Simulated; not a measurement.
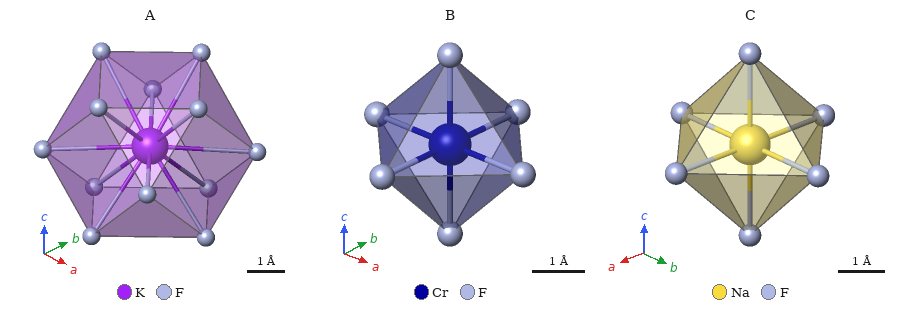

Coordination polyhedra in K2NaCrF6 (Fm-3m). Continuous shape measures are computed against ideal polyhedra (0 is ideal; above about 3 the distortion is strong). Origin: coordinates from a relaxation in a fixed cell with DFT PBE+U, scalar-relativistic, plane waves, PAW.

**Name each polyhedron.**

A. KF12: a slightly distorted cuboctahedron (coordination number 12, S = 0.23; next best icosahedron, S = 5.5); mean bond 2.92 Å.
B. CrF6: an essentially ideal octahedron (coordination number 6, S = 0.00; next best trigonal prism, S = 16.7); mean bond 1.92 Å.
C. NaF6: an essentially ideal octahedron (coordination number 6, S = 0.00; next best trigonal prism, S = 16.7); mean bond 2.20 Å.

The PBE+U relaxation behind this (10 atoms in its input) took 79 s of wall time on 2 threads (processor not recorded). The program was a development build.
